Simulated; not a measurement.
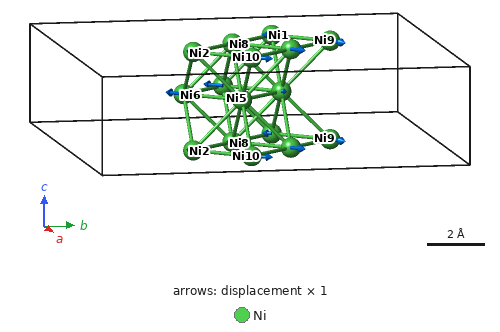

A relaxation of a wire of composition Ni. The starting structure is drawn; blue arrows show the displacements (the part carried along by the change of the cell is left out), at their true length.

A ball-and-stick model of the cell of the calculation, with the vacuum cut short, seen slightly off an axis.

Case: wire along [0 0 1], 10 atoms a period.

Level of theory: DFT PBE, scalar-relativistic, plane waves, PAW.

Input
```yaml
crystal:
  lattice:
    - [14.3, 0.0, 0.0]
    - [0.0, 14.6, 0.0]
    - [0.0, 0.0, 3.5184756903]
  atoms:
    - { symbol: Ni, position: [0.3154645617, 0.5602478714, 0.0], spin: 0.75 }
    - { symbol: Ni, position: [0.5615118128, 0.3192563858, 0.0], spin: 0.75 }
    - { symbol: Ni, position: [0.5615118128, 0.5602478714, 0.0], spin: 0.75 }
    - { symbol: Ni, position: [0.3154645617, 0.4397521286, 0.5], spin: 0.75 }
    - { symbol: Ni, position: [0.5615118128, 0.4397521286, 0.5], spin: 0.75 }
    - { symbol: Ni, position: [0.4384881872, 0.3192563858, 0.5], spin: 0.75 }
    - { symbol: Ni, position: [0.4384881872, 0.5602478714, 0.5], spin: 0.75 }
    - { symbol: Ni, position: [0.4384881872, 0.4397521286, 0.0], spin: 0.75 }
    - { symbol: Ni, position: [0.4384881872, 0.6807436142, 0.0], spin: 0.75 }
    - { symbol: Ni, position: [0.6845354383, 0.4397521286, 0.0], spin: 0.75 }
basis:
  ecutwfc: 420
kpoints:
  mp_grid: { grid: [1, 1, 15] }
hamiltonian:
  xc: pbe
scf:
  occupations: { method: gaussian, width: 0.05 }
output:
  forces: true
  stress: true
  eigenvalues: true
  populations: true
  write_density: true
  write_potential: true
  elf: true
  volumetric_format: npy
magnetization:
  spin_polarized: true
relax:
  adjacent_minimum: "off"
  f_tol: 0.02
  max_steps: 45
  cell: { fix: [a, b, alpha, beta, gamma], stress_tol: 0.03 }
```

Launched with:
```bash
dft run input.yaml --threads 4 --pin off --max-ram 11264MiB --backend cpu --events-out ev --progress --plain --runs-dir out
```

What did the optimiser do to the structure, and how much energy did it gain?

The largest moves relative to the structure's centre, 0.81 Å, are those of Ni4, Ni6, Ni9 and Ni10. Along the periodic axis the drawn cell goes c 3.518 → 2.409 Å (−31.5 %). Near-neighbour distances that change, for instance: Ni1–Ni9 2.488 → 3.640 Å, Ni10–Ni10 3.518 → 2.409 Å, Ni5–Ni6 2.488 → 3.506 Å, Ni4–Ni7 2.488 → 3.505 Å. Near contacts open, among them: Ni1–Ni9 (2.49 → 3.64 Å), Ni2–Ni10 (2.49 → 3.64 Å), Ni3–Ni8 (2.49 → 3.39 Å), Ni4–Ni7 (2.49 → 3.50 Å). Bond angles that change, for instance: Ni4–Ni1–Ni7 60.0° → 93.3°, Ni8–Ni4–Ni8 90.0° → 58.6°, Ni1–Ni4–Ni8 120.0° → 88.7°. Over 12 accepted moves (15 points after the start) the energy falls by 3.054 eV per cell of the calculation. Largest force component: 1.3 eV/Å at the start, 0.0064 eV/Å at the end. The line search rejected the trial steps at points 11, 13 of the run, counted from 0. At 1 point the geometry stayed and the basis and grid were re-selected for the new cell (energy shift of 15.5 meV per cell of the calculation at most each time). Cost: 21 min on 4 threads of Arm Neoverse V2 (shared host), peak memory 2.3 GiB.
